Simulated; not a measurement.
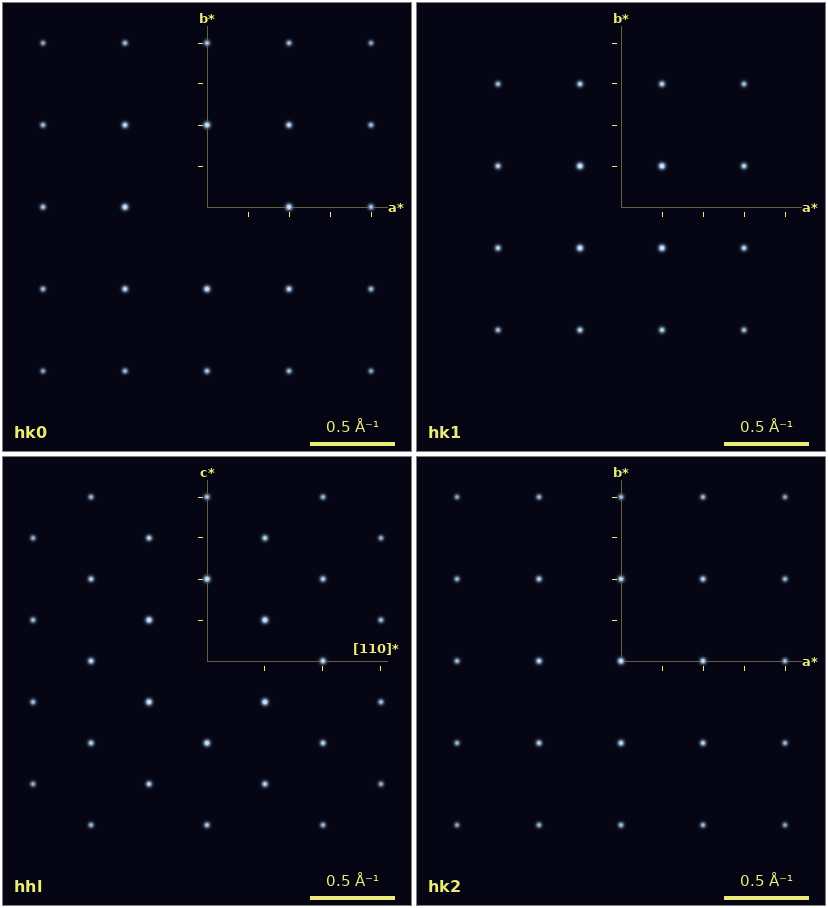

Simulated precession-type sections (X-rays; kinematic intensities, B = 0.5 Å²). The ticks mark integer indices of the conventional cell.

The compound is Ag. Structure: the end point of a relaxation with DFT, PBEsol, plane waves (420 eV) with PAW, scalar-relativistic.

> Read the reciprocal cell and give the direct cell.

a* = 0.247, b* = 0.247, c* = 0.247 Å⁻¹; the cell is cubic with a = 4.05 Å.

> Which reflection conditions do the layers show?

Reflections are present only under these conditions. hkl: h + k = 2n, h + l = 2n; hk0: h = 2n, k = 2n; hhl: h + l = 2n; h00: h = 2n. The lattice is face-centred (F).

> Which space groups fit?

The intensities have Laue symmetry m-3m (the hk0 layer shows 4mm, hk1 shows 4mm). With these conditions the candidates are F432 (No. 209), F-43m (No. 216), Fm-3m (No. 225). Diffraction geometry alone does not choose among them; the structure has Fm-3m.

Timing: a run of the PBEsol relaxation behind this took 2.3 s of wall time on 4 threads (processor not recorded). The program was a development build.
